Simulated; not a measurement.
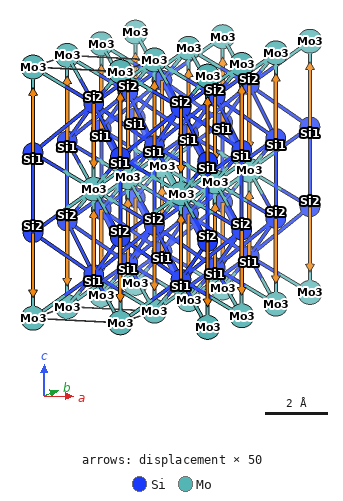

A relaxation of solid Si2Mo (a generated structure, set up in I4/mmm) (coarse preliminary run). The starting structure is drawn; orange arrows show the displacements (the part carried along by the change of the cell is left out), 50 times their true length.

A ball-and-stick model of the conventional cell (2 times the calculation's cell), repeated 2 × 3 × 1 with one cell outlined, seen slightly off an axis. Lengths and directions refer to the drawn axes.

Case: Al → Si, Ru → Mo on all its sites, cell and atoms relaxed.

All numbers below come from an electronic-structure code, DFT r2SCAN, scalar-relativistic, plane waves, PAW. (plane-wave cutoff 500 eV; k-point mesh 10 × 10 × 10; occupations gaussian; smearing width 0.1 eV; no spin polarisation; cell and atoms relaxed; force threshold 0.05 eV/Å; at most 60 steps)

Atoms of which element are displaced furthest, and by how much?

Silicon: up to 0.043 Å, against 0.000 Å for molybdenum.

What happened in the run?

Over 3 accepted moves (4 points after the start) the energy falls by 131 meV per atom. Largest force component: 0.72 eV/Å at the start, 0.02 eV/Å at the end. The pressure goes from 10.30 to −0.24 GPa. At 1 point the geometry stayed and the basis and grid were re-selected for the new cell (energy shift of 0.1 meV per atom at most each time). The largest moves relative to the cell, 0.043 Å, are those of Si1 and Si2. Si2 goes along −c. Mo stays in place. The drawn cell changes as follows: a = b 3.057 → 3.203 Å (+4.8 %), c 8.269 → 7.823 Å (−5.4 %); the volume changes by +3.8 %. Among the contacts that change: Si1–Mo3 2.819 → 2.623 Å, Mo3–Mo3 3.057 → 3.203 Å, Si1–Mo3 (another image) 2.530 → 2.605 Å, Si1–Si2 2.631 → 2.576 Å. The space group stays I4/mmm (No. 139).

The r2SCAN cell relaxation behind this (3 atoms in its input) took 43 s (wall time) on one thread of Arm Neoverse V2, with a peak memory of 0.46 GiB. The command was `dft run input.yaml --threads 1 --pin off --max-ram 2560MiB --backend cpu --events-out ev --progress --plain --runs-dir out`. The host was shared, so the time is rough. The program was a development build.
